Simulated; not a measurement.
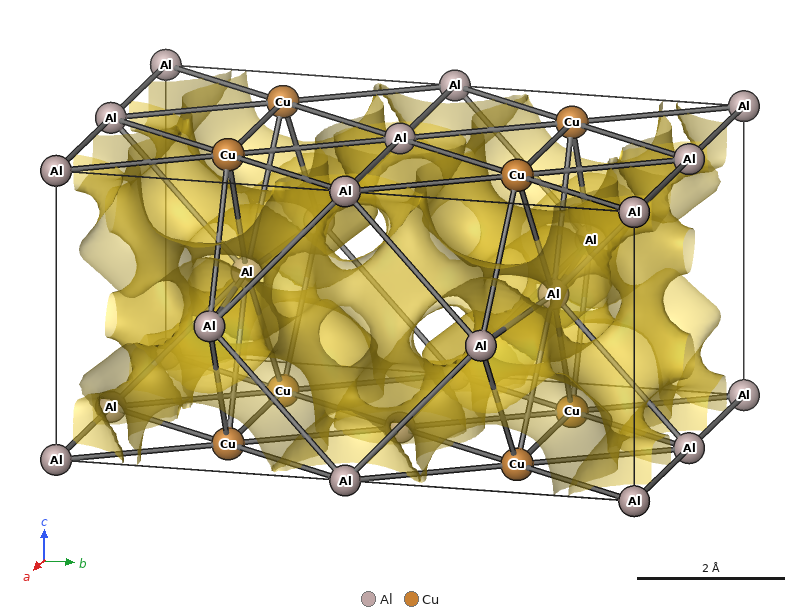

The picture shows: Al2Cu. Isosurface of the ELF at 0.55 (yellow), seen at an oblique angle. Core shells and regions of very low density are left out. Sticks mark near contacts.

Space group Cmmm; a cell that goes back to a database of computed crystals (as listed there, or changed since), not necessarily the ambient phase; computed without spin polarisation.

The calculation used an electronic-structure code, DFT r2SCAN, scalar-relativistic, plane waves, PAW.

Core electrons are frozen (PAW), and the valence fields are smoothed inside the atomic spheres.

Identify the bonds, lone pairs and shells in this picture.

The surface consists of one network that runs through the whole crystal, counted in one cell of 12 atoms. Regions shared between cells count once. Profiles from the grid: Al–Cu (2.49 Å): the ELF peaks at about 0.65 between the atoms. Al–Al (2.80 Å): the ELF peaks at about 0.70 between the atoms.

Does the calculation give a band gap?

It is metallic or semimetallic at this level of theory: no gap opens.

The r2SCAN single point behind this (6 atoms in its input) needed 14 s on 2 threads of AMD EPYC 9R45 (Zen 5), with a peak memory of 1 GiB. The command was `dft run input.yaml --threads 2 --pin off --max-ram 5120MiB --backend cpu --events-out ev --progress --plain --runs-dir out`. The host was shared, so the time is rough. The program was a development build.
